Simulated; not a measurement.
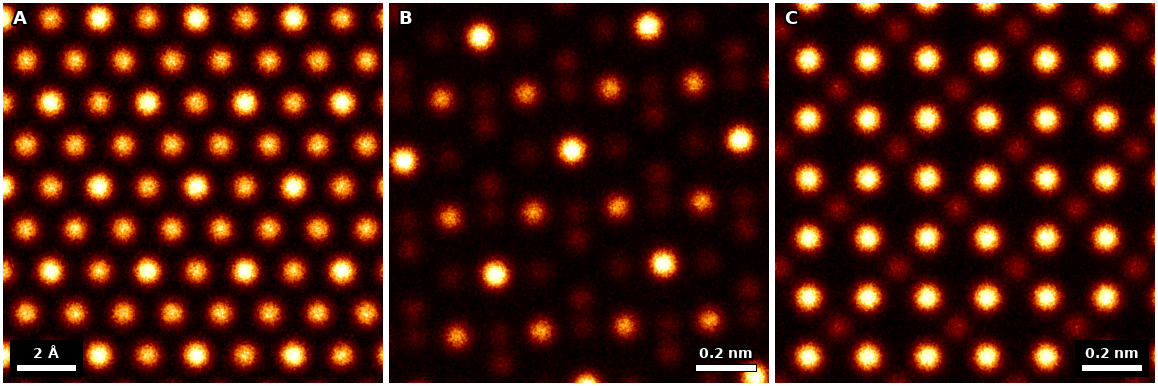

Three views of SiNi$_{2}$O$_{4}$ (Fd-3m, No. 227) along different zone axes. The image is simulated as a sum over atoms of Z^1.8, blurred by a 0.69 Å probe (no channelling). The probe carries 15 % of its weight in a tail 2.5 times as wide. Shot noise was added. Structure: the end point of a relaxation with DFT, PAW plane waves, pbe+U.

```cif
data_structure
_symmetry_space_group_name_H-M 'Fd-3m:1'
_symmetry_Int_Tables_number 227
_cell_length_a 8.1429
_cell_length_b 8.1429
_cell_length_c 8.1429
_cell_angle_alpha 90.000
_cell_angle_beta 90.000
_cell_angle_gamma 90.000
_cell_volume 539.94
loop_
_atom_site_label
_atom_site_type_symbol
_atom_site_symmetry_multiplicity
_atom_site_Wyckoff_symbol
_atom_site_fract_x
_atom_site_fract_y
_atom_site_fract_z
_atom_site_occupancy
Ni1 Ni 16 c 0.12500 0.62500 0.62500 1
Si1 Si 8 b 0.50000 0.00000 0.00000 1
O1 O 32 e 0.36857 0.36857 0.86857 1
```

Match the panels to the zone axes [001], [110] and [111].

Answer. A is [111]: projected cell 3.32 × 3.32 Å, 120°, plane group p6mm. B is [110]: projected cell 4.99 × 4.99 Å, 109°, plane group c2mm. C is [001]: projected cell 2.88 × 2.88 Å, 90°, plane group p4mm.

Timing: the run behind this (14 atoms in its input) took 15 min of wall time on 2 threads of Arm Neoverse V2. Launch command: `dft run input.yaml --threads 2 --pin off --max-ram 4096MiB --backend cpu --events-out ev --progress --plain --runs-dir out`. The host was shared, and the program was a development build.
